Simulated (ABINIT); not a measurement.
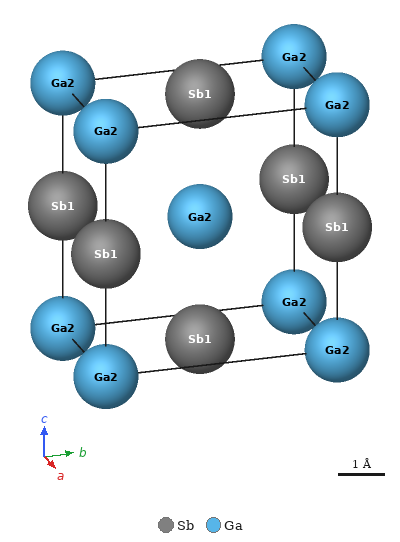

Fig. 1: The structure (spheres-only view of the cell 2 times as large as that of the calculation, set on its symmetry axes, seen at an oblique angle; atoms are numbered from 1 in the order of the input). An atom can appear more than once, as a periodic image.

Single-point calculation, with input and output: GaSb

System: GaSb (Immm, 2 atoms in the cell).
Method: Kohn-Sham DFT of a periodic cell, PBE, PseudoDojo NC SR PBE v0.4.1 standard, no spin polarisation (ABINIT 10.8.3).

The structure derives from a Materials Project entry.

**The program's output**
```
.Version 10.8.3 of ABINIT
 Symmetries : space group Im m m (# 71); Bravais oI (body-center ortho.)
================================================================================
 Values of the parameters that define the memory need of the present run
     intxc =       0    ionmov =       0      iscf =       7    lmnmax =       6
     lnmax =       6     mgfft =      48  mpssoang =       3    mqgrid =    3001
     natom =       2  nloc_mem =       1    nspden =       1   nspinor =       1
    nsppol =       1      nsym =       8    n1xccc =    2501    ntypat =       2
    occopt =       3   xclevel =       2
       mpw =        3967          nfft =      110592          nkpt =          95
================================================================================
================================================================================

--------------------------------------------------------------------------------
------------- Echo of variables that govern the present computation ------------
--------------------------------------------------------------------------------
 -outvars: echo values of preprocessed input variables --------
            acell      8.0057794157E+00  8.0057794157E+00  8.0057794157E+00 Bohr
              amu      1.21753000E+02  6.97230000E+01
          chkprim           0
      chksymtnons           0
             ecut      4.00000000E+01 Hartree
                       outvar_i_n : Printing only first  50 k-points.
              ixc          11
                       outvar_i_n : Printing only first  50 k-points.
         kptrlatt        8    0    0      0    8    0      0    0    8
          kptrlen      4.70436283E+01
            natom           2
            nband          18
            ngfft          48      48      48
             nkpt          95
            nstep         100
             nsym           8
           ntypat           2
                       prtocc : prtvol=0, do not print more k-points.
           occopt           3
        prtebands           0
           prteig           0
           prtelf           1
           prtpot           1
         prtvclmb           1
           prtvha           1
            prtwf           0
            rprim     -3.6726302520E-01  6.3142172550E-01  6.8295276190E-01
                       3.6726302520E-01 -6.3142172550E-01  6.8295276190E-01
                       3.6726302520E-01  6.3142172550E-01 -6.8295276190E-01
          spgroup          71
           tolsym      1.00000000E-06
           tolvrs      1.00000000E-10
           tsmear      1.83747000E-03 Hartree
            typat      1  2
                       outvars : Printing only first  50 k-points.
           xangst     -4.6140409508E-17  6.0704424104E-17  2.8933129982E+00
                       0.0000000000E+00  0.0000000000E+00  0.0000000000E+00
            xcart     -8.7192737308E-17  1.1471473619E-16  5.4675691631E+00
                       0.0000000000E+00  0.0000000000E+00  0.0000000000E+00
             xred      5.0000000000E-01  5.0000000000E-01 -9.6467066526E-18
                       0.0000000000E+00  0.0000000000E+00  0.0000000000E+00
            znucl       51.00000   31.00000

================================================================================

 chkinp: Checking input parameters for consistency.

================================================================================
== DATASET  1 ==================================================================

--- !DatasetInfo
iteration_state: {dtset: 1, }
dimensions: {natom: 2, nkpt: 95, mband: 18, nsppol: 1, nspinor: 1, nspden: 1, mpw: 3967, }
cutoff_energies: {ecut:  40.0, pawecutdg:  -1.0, }
electrons: {nelect:   2.80000000E+01, charge:   0.00000000E+00, occopt:   3.00000000E+00, tsmear:   1.83747000E-03, }
meta: {optdriver: 0, ionmov: 0, optcell: 0, iscf: 7, paral_kgb: 0, }
...

 Exchange-correlation functional for the present dataset will be:
  GGA: Perdew-Burke-Ernzerhof functional - ixc=11
  J.P.Perdew, K.Burke, M.Ernzerhof, PRL 77, 3865 (1996)

 Real(R)+Recip(G) space primitive vectors, cartesian coordinates (Bohr,Bohr^-1):
 R(1)= -2.9402268  5.0550231  5.4675692  G(1)=  0.0000000  0.0989115  0.0914483
 R(2)=  2.9402268 -5.0550231  5.4675692  G(2)=  0.1700549  0.0000000  0.0914483
 R(3)=  2.9402268  5.0550231 -5.4675692  G(3)=  0.1700549  0.0989115  0.0000000
 Unit cell volume ucvol=  3.2505604E+02 bohr^3
 Angles (23,13,12)=  1.36906161E+02  1.01689814E+02  9.38503692E+01 degrees

 getcut: wavevector=  0.0000  0.0000  0.0000  ngfft=  48  48  48
         ecut(hartree)=     40.000   => boxcut(ratio)=   2.10703

--- Pseudopotential description ------------------------------------------------
- pspini: atom type   1  psp file is ./Sb.upf
12 -101130 2 -1 1434                          pspcod,pspxc,lmax,lloc,mmax
     nproj     2     2     2

- pspini: atom type   2  psp file is ./Ga.upf
12 -101130 2 -1 1902                          pspcod,pspxc,lmax,lloc,mmax
     nproj     2     2     2

   1.43779892E+03                                ecore*ucvol(ha*bohr**3)
--------------------------------------------------------------------------------

================================================================================

--- !BeginCycle
iteration_state: {dtset: 1, }
solver: {iscf: 7, nstep: 100, nline: 4, wfoptalg: 0, }
tolerances: {tolvrs: 1.00E-10, }
...

     iter   Etot(hartree)      deltaE(h)  residm     vres2
 ETOT  1  -164.51631904410    -1.645E+02 7.647E-01 4.856E+03
 ETOT  2  -166.74242971116    -2.226E+00 1.974E-01 7.589E+03
 ETOT  3  -167.29459977644    -5.522E-01 6.486E-02 1.417E+03
 ETOT  4  -167.38439594277    -8.980E-02 3.494E-02 4.443E+02
 ETOT  5  -167.41448640997    -3.009E-02 2.902E-02 1.142E+02
 ETOT  6  -167.42385005555    -9.364E-03 1.020E-02 1.324E+01
 ETOT  7  -167.42497772192    -1.128E-03 7.217E-03 1.118E+00
 ETOT  8  -167.42507525794    -9.754E-05 2.154E-03 7.217E-02
 ETOT  9  -167.42508119526    -5.937E-06 3.356E-03 1.130E-02
 ETOT 10  -167.42508223995    -1.045E-06 1.680E-03 3.262E-06
 ETOT 11  -167.42508224674    -6.788E-09 1.085E-03 1.412E-06
 ETOT 12  -167.42508224761    -8.650E-10 1.155E-03 2.685E-07
 ETOT 13  -167.42508224776    -1.519E-10 6.021E-04 3.166E-09
 ETOT 14  -167.42508224777    -1.566E-11 5.699E-04 2.752E-09
 ETOT 15  -167.42508224778    -8.498E-12 3.499E-04 1.007E-10
 ETOT 16  -167.42508224778     3.354E-12 2.817E-04 3.512E-10
 ETOT 17  -167.42508224779    -7.901E-12 1.731E-04 7.395E-12

 At SCF step   17       vres2   =  7.39E-12 < tolvrs=  1.00E-10 =>converged.

 Compute ELF
--------------------------------------------------------------------------------

 Compute kinetic energy density

 Compute gradient of the electron density
 Electron Localization Function (ELF) [min:0;max:1]
)     Maximum=    6.1138E-01  at reduced coord.    0.7292    0.7292    0.9792
)     Minimum=    0.0000E+00  at reduced coord.    0.0000    0.0000    0.0000
   Integrated=    9.8489E+01

--------------------------------------------------------------------------------
 End of ELF section

 Cartesian components of stress tensor (hartree/bohr^3)
  sigma(1 1)= -8.30546655E-05  sigma(3 2)=  0.00000000E+00
  sigma(2 2)=  3.90255029E-05  sigma(3 1)=  0.00000000E+00
  sigma(3 3)=  6.40703493E-05  sigma(2 1)=  0.00000000E+00

--- !ResultsGS
iteration_state: {dtset: 1, }
comment   : Summary of ground state results
lattice_vectors:
- [ -2.9402268,   5.0550231,   5.4675692, ]
- [  2.9402268,  -5.0550231,   5.4675692, ]
- [  2.9402268,   5.0550231,  -5.4675692, ]
lattice_lengths: [   8.00578,    8.00578,    8.00578, ]
lattice_angles: [136.906, 101.690,  93.850, ] # degrees, (23, 13, 12)
lattice_volume:   3.2505604E+02
convergence: {deltae: -7.901E-12, res2:  7.395E-12, residm:  1.731E-04, diffor: null, }
etotal    :  -1.67425082E+02
entropy   :   0.00000000E+00
fermie    :   2.31848856E-01
cartesian_stress_tensor: # hartree/bohr^3
- [ -8.30546655E-05,   0.00000000E+00,   0.00000000E+00, ]
- [  0.00000000E+00,   3.90255029E-05,   0.00000000E+00, ]
- [  0.00000000E+00,   0.00000000E+00,   6.40703493E-05, ]
pressure_GPa:  -1.9654E-01
xred      :
- [  5.0000E-01,   5.0000E-01,  -9.6467E-18, Sb]
- [  0.0000E+00,   0.0000E+00,   0.0000E+00, Ga]
cartesian_forces: # hartree/bohr
- [ -1.47564638E-30,  -1.79463087E-30,  -8.65680029E-31, ]
- [  1.47564638E-30,   1.79463087E-30,   8.65680029E-31, ]
force_length_stats: {min:   2.47944230E-30, max:   2.47944230E-30, mean:   2.47944230E-30, }
...

 Integrated electronic density in atomic spheres:
 ------------------------------------------------
 Atom  Sphere_radius  Integrated_density
    1        2.00000         11.18521227
    2        2.00000         10.74185164
================================================================================

 ----iterations are completed or convergence reached----

 Mean square residual over all n,k,spin=   27.338E-08; max=  17.310E-05
 reduced coordinates (array xred) for    2 atoms
       0.500000000000      0.500000000000     -0.000000000000
       0.000000000000      0.000000000000      0.000000000000
 rms dE/dt=  7.9671E-30; max dE/dt=  1.2622E-29; dE/dt below (all hartree)
    1       0.000000000000      0.000000000000      0.000000000000
    2      -0.000000000000      0.000000000000     -0.000000000000

 cartesian coordinates (angstrom) at end:
    1     -0.00000000000000     0.00000000000000     2.89331299819331
    2      0.00000000000000     0.00000000000000     0.00000000000000

 cartesian forces (hartree/bohr) at end:
    1     -0.00000000000000    -0.00000000000000    -0.00000000000000
    2      0.00000000000000     0.00000000000000     0.00000000000000
 frms,max,avg= 1.4315067E-30 1.7946309E-30   0.000E+00  0.000E+00  0.000E+00 h/b

 cartesian forces (eV/Angstrom) at end:
    1     -0.00000000000000    -0.00000000000000    -0.00000000000000
    2      0.00000000000000     0.00000000000000     0.00000000000000
 frms,max,avg= 7.3611033E-29 9.2283630E-29   0.000E+00  0.000E+00  0.000E+00 e/A
 length scales=  8.005779415700  8.005779415700  8.005779415700 bohr
              =  4.236476019431  4.236476019431  4.236476019431 angstroms
 Fermi (or HOMO) energy (hartree) =   0.23185   Average Vxc (hartree)=  -0.39120
 Eigenvalues (hartree) for nkpt=  95  k points:
 kpt#   1, nband= 18, wtk=  0.00195, kpt=  0.0000  0.0000  0.0000 (reduced coord)
  -0.83344   -0.82927   -0.82921   -0.82919   -0.82914   -0.31442   -0.31142   -0.31140
  -0.31008   -0.30964   -0.20462    0.11621    0.15586    0.17117    0.35871    0.43182
   0.46093    0.51192
      occupation numbers for kpt#   1
   2.00000    2.00000    2.00000    2.00000    2.00000    2.00000    2.00000    2.00000
   2.00000    2.00000    2.00000    2.00000    2.00000    2.00000    0.00000    0.00000
   0.00000    0.00000
 prteigrs : prtvol=0 or 1, do not print more k-points.

--- !EnergyTerms
iteration_state     : {dtset: 1, }
comment             : Components of total free energy in Hartree
kinetic             :  1.15921373878104E+02
hartree             :  4.15475582069531E+01
xc                  : -4.36635246666897E+01
Ewald energy        : -1.03029577354671E+02
psp_core            :  4.42323392072367E+00
local_psp           : -1.24971178073058E+02
non_local_psp       : -5.76526436397360E+01
internal            : -1.67424757728374E+02
'-kT*entropy'       : -3.24519411377656E-04
total_energy        : -1.67425082247786E+02
total_energy_eV     : -4.55586858030963E+03
band_energy         : -1.09534034157254E+01
...

 Cartesian components of stress tensor (hartree/bohr^3)
  sigma(1 1)= -8.30546655E-05  sigma(3 2)=  0.00000000E+00
  sigma(2 2)=  3.90255029E-05  sigma(3 1)=  0.00000000E+00
  sigma(3 3)=  6.40703493E-05  sigma(2 1)=  0.00000000E+00

-Cartesian components of stress tensor (GPa)         [Pressure= -1.9654E-01 GPa]
- sigma(1 1)= -2.44355262E+00  sigma(3 2)=  0.00000000E+00
- sigma(2 2)=  1.14816994E+00  sigma(3 1)=  0.00000000E+00
- sigma(3 3)=  1.88501476E+00  sigma(2 1)=  0.00000000E+00

== END DATASET(S) ==============================================================
================================================================================

 -outvars: echo values of variables after computation  --------
            acell      8.0057794157E+00  8.0057794157E+00  8.0057794157E+00 Bohr
           etotal     -1.6742508225E+02
            fcart     -1.4756463777E-30 -1.7946308683E-30 -8.6568002893E-31
                       1.4756463777E-30  1.7946308683E-30  8.6568002893E-31
            rprim     -3.6726302520E-01  6.3142172550E-01  6.8295276190E-01
                       3.6726302520E-01 -6.3142172550E-01  6.8295276190E-01
                       3.6726302520E-01  6.3142172550E-01 -6.8295276190E-01
           strten     -8.3054665456E-05  3.9025502895E-05  6.4070349331E-05
                       0.0000000000E+00  0.0000000000E+00  0.0000000000E+00
           xangst     -4.6140409508E-17  6.0704424104E-17  2.8933129982E+00
                       0.0000000000E+00  0.0000000000E+00  0.0000000000E+00
             xred      5.0000000000E-01  5.0000000000E-01 -9.6467066526E-18
                       0.0000000000E+00  0.0000000000E+00  0.0000000000E+00
 Calculation completed.
```

This output came from the following input.

**Input file**
```
# Pseudopotentials
pp_dirpath "./"
pseudos "Sb.upf, Ga.upf"

# Structure
acell 8.0057794157 8.0057794157 8.0057794157
rprim
    -0.3672630252     0.6314217255     0.6829527619
     0.3672630252    -0.6314217255     0.6829527619
     0.3672630252     0.6314217255    -0.6829527619
ntypat 2
znucl 51 31
natom 2
typat 1 2
xred
     0.5000000000     0.5000000000     0.0000000000
     0.0000000000     0.0000000000     0.0000000000
chkprim 0
chksymtnons 0
tolsym 1.0e-6

# Plane-wave basis
ecut 40.0

# k points
kptopt 1
ngkpt 8 8 8
nshiftk 1
shiftk 0.0 0.0 0.0

# Exchange and correlation
ixc 11

# Bands and occupations
nband 18
occopt 3
tsmear 0.00183747

# SCF cycle
nstep 100
tolvrs 1.0e-10

# Output
iomode 3
prtwf 0
prteig 0
prtebands 0
prtden 1
prtvha 1
prtvclmb 1
prtpot 1
prtelf 1
```

Command:
```bash
mpirun --bind-to none -np 4 abinit run.abi > log 2>&1
```

**Summary**

- outcome: converged
- space group (tolerance 0.01 Å): Immm (71)
- electrons treated: 28
- free energy: −4555.8686 eV
- Fermi energy: 6.309 eV
- gap on the k-point mesh: none (metallic)
- pressure: −0.20 GPa
- largest force (length of the vector): under 0.001 eV/Å
- hardware: 4 threads of Arm Neoverse V1, 24 GiB of memory available, shared host
- wall time: 1.8 min (CPU time 7.3 min)
- peak memory: 0.44 GiB
